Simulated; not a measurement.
Start from this file.

```yaml
crystal:
  lattice:
    - [3.14972, 0.00000, 0.00000]
    - [-1.57486, 2.72774, 0.00000]
    - [0.00000, 0.00000, 6.64754]
  atoms:
    - { symbol: Mo, position: [0.00000, 0.00000, 0.00000] }
    - { symbol: S, position: [0.33333, 0.66667, 0.23567] }
    - { symbol: S, position: [0.33333, 0.66667, 0.76433] }
```

What would you see if this were drawn?

The compound is MoS₂. The space group is P-6m2 (No. 187); the lattice is primitive hexagonal. In the cell are 1 Mo, 2 S, which makes 1 formula unit. Around each Mo lie six S in a trigonal prismatic arrangement at 2.40 Å. S is coordinated by three Mo in a trigonal pyramidal arrangement at 2.40 Å. Some metal-metal contacts may not be counted. The contacts within bonding distance build MoS2 layers parallel to (001).

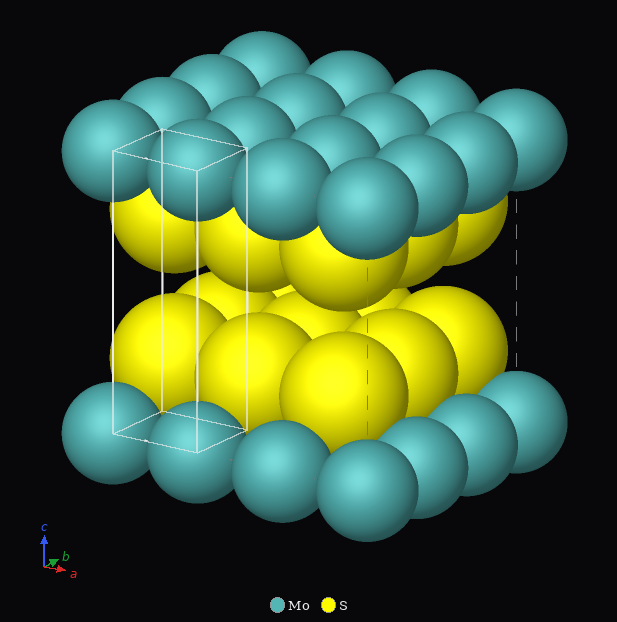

Space-filling drawing of the structure, looking slightly off an axis. The conventional unit cell (solid box) is repeated to 3×3×1 cells. Colours: molybdenum teal, sulfur yellow.

Starting structure: a structure listed in the Materials Project. Earlier steps of the study may have refined or changed the cell and positions. It was run through an electronic-structure code as a DFT input.

A run of the PBE+D3(BJ) single point behind this (3 atoms in its input) took 5.4 s of wall time on one thread of Arm Neoverse V2, with a peak memory of 0.35 GiB. Command: `dft run input.yaml --threads 1 --pin off --max-ram 2560MiB --backend cpu --events-out ev --progress --plain --runs-dir out`. The host was shared with other jobs. The program was a development build.
